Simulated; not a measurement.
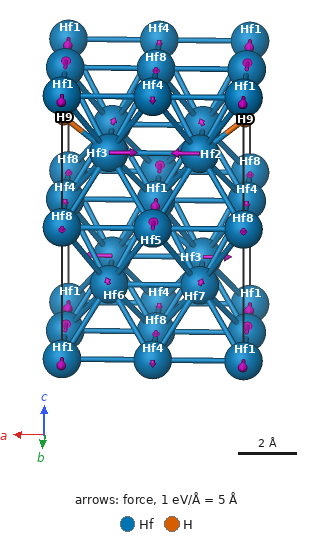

Starting geometry of a crystal of Hf$_{8}$H (set up in I-4m2) (coarse preliminary run) with the computed forces as purple arrows. Style: ball-and-stick. Shown: the conventional cell (2 times the calculation's cell), from a free direction. Lengths and directions refer to the drawn axes.

Case: 1 H put on empty site 2 of 8 host cells, relaxed.

Computed with DFT PBE, scalar-relativistic, plane waves, PAW. (plane-wave cutoff 420 eV; k-point mesh 4 × 4 × 4; occupations gaussian; smearing width 0.1 eV; no spin polarisation; cell and atoms relaxed; force threshold 0.0325 eV/Å; at most 70 steps)

What follows when this structure is relaxed?

Answer. It isn't relaxed: the largest force vector, on Hf atoms, is 0.21 eV/Å. The final displacements follow the starting forces only in part (cosine between the two patterns 0.65). The largest moves relative to the cell, 0.098 Å, are those of Hf4, Hf6, Hf7 and Hf8. Hf8 goes along [0 −1 −3]. H stays in place. The volume changes by −4.9 %, with a = b 6.344 → 6.395 Å (+0.8 %), c 9.681 → 9.059 Å (−6.4 %). Near-neighbour distances that change, for instance: Hf4–Hf6 3.432 → 3.163 Å, Hf1–Hf6 3.432 → 3.201 Å, Hf1–Hf5 3.172 → 3.303 Å, Hf1–Hf2 3.432 → 3.309 Å. Among the angles between lasting bonds that change: Hf1–H9–Hf5 101.4° → 109.3°, Hf1–H9–Hf2 113.7° → 109.6°. The space group, which depends on the tolerance, stays I-4m2 (No. 119). Over 4 accepted moves (7 points after the start) the energy falls by 33.1 meV per atom. Largest force component: 0.15 eV/Å at the start, 0.0021 eV/Å at the end. The pressure goes from −4.33 to −0.03 GPa. The line search rejected the trial steps at points 1, 4 of the run, counted from 0. The SCF was repeated once at an unchanged geometry on a basis and grid sized afresh for the cell, which shifted the energy by 0.3 meV per atom at most.

The PBE cell relaxation behind this (9 atoms in its input) needed 2.5 min of wall time on 2 threads of Arm Neoverse V2, with a peak memory of 0.7 GiB. The command was `dft run input.yaml --threads 2 --pin off --max-ram 5120MiB --backend cpu --events-out ev --progress --plain --runs-dir out`. The machine was shared, and the program was a development build.
